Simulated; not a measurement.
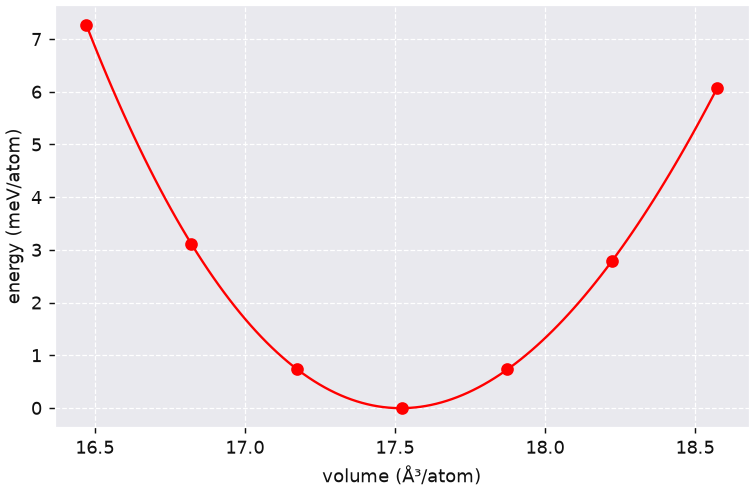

The picture above shows the energy against volume for Li₃Sb, space group Fm-3m (No. 225).

The given structure:
```cif
data_structure
_symmetry_space_group_name_H-M 'P 1'
_symmetry_Int_Tables_number 1
_cell_length_a 4.6280
_cell_length_b 4.6280
_cell_length_c 4.6280
_cell_angle_alpha 60.000
_cell_angle_beta 60.000
_cell_angle_gamma 60.000
_cell_volume 70.09
loop_
_atom_site_label
_atom_site_type_symbol
_atom_site_fract_x
_atom_site_fract_y
_atom_site_fract_z
_atom_site_occupancy
Sb1 Sb 0.00000 0.00000 0.00000 1
Li1 Li 0.25000 0.25000 0.25000 1
Li2 Li 0.75000 0.75000 0.75000 1
Li3 Li 0.50000 0.50000 0.50000 1
```

Method: plane-wave DFT, no spin polarisation; energies at scaled volumes of the given cell, shape and fractions fixed, counted from the fit's minimum, third-order Birch-Murnaghan fit. Level: r2SCAN.

k mesh 7×7×7; occupations Fermi–Dirac; smearing width 0.05 eV; potentials built-in PAW; wave cutoff 500 eV; density cutoff 2000 eV.

From this curve and the settings, what does the calculation give for the pressure at the same points?

The pressure falls from 2.34 GPa at volume 16.47 Å³/atom to −1.76 GPa at 18.57 Å³/atom, and changes sign near 17.52 Å³/atom.

```tsv
volume (Å³/atom)	pressure (GPa)
16.47	2.34
16.82	1.48
17.17	0.70
17.52	-0.01
17.87	-0.65
18.22	-1.23
18.57	-1.76
```

The r2SCAN equation of state behind this (4 atoms in its input) took 26 s (wall time) on 2 threads of Arm Neoverse V1. The host was shared, and the program was a development build.
